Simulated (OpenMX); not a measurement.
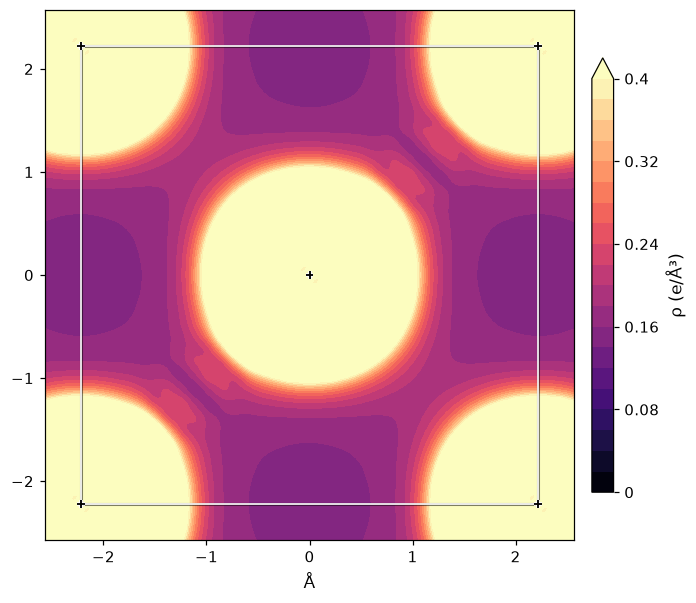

The valence electron density on a plane through atoms (crosses mark nuclei in the plane).

The calculation used Kohn-Sham DFT of a periodic cell, PBE, OpenMX 2013 PBE set (OpenMX 3.8.5).

Candidates:
A. Hf, a = 4.44 Å, b = 4.44 Å, c = 4.44 Å, α = 90.00°, β = 90.00°, γ = 90.00°. Space group Fm-3m; computed pressure about 3 GPa in this cell.
B. Ti, a = 2.81 Å, b = 2.85 Å, c = 2.88 Å, α = 60.57°, β = 61.60°, γ = 60.85°. Space group P-1; changed on purpose from its base cell (cell strained at random at fixed volume).
C. AlP, a = 3.85 Å, b = 3.85 Å, c = 3.85 Å, α = 60.00°, β = 60.00°, γ = 60.00°. Space group P1; changed on purpose from its base cell (atoms moved at random by about 0.05 A); not relaxed (largest force 0.7 eV/Å); computed pressure about 4 GPa in this cell.

### Which system is this?

Candidate A: Hf on the (001) plane of the conventional cell, which holds Hf. Hf–Hf (3.14 Å): the density is about 0.16 e/Å³ at the midpoint.

Timing: 3 timed runs behind this (PBE single point) needed 36 to 60 s of wall time each, on one thread of various Arm Neoverse and Intel Xeon processors. Launch command of the longest: `openmx Hf.dat -nt 1 > Hf.std`. The hosts were shared, so the times are rough.
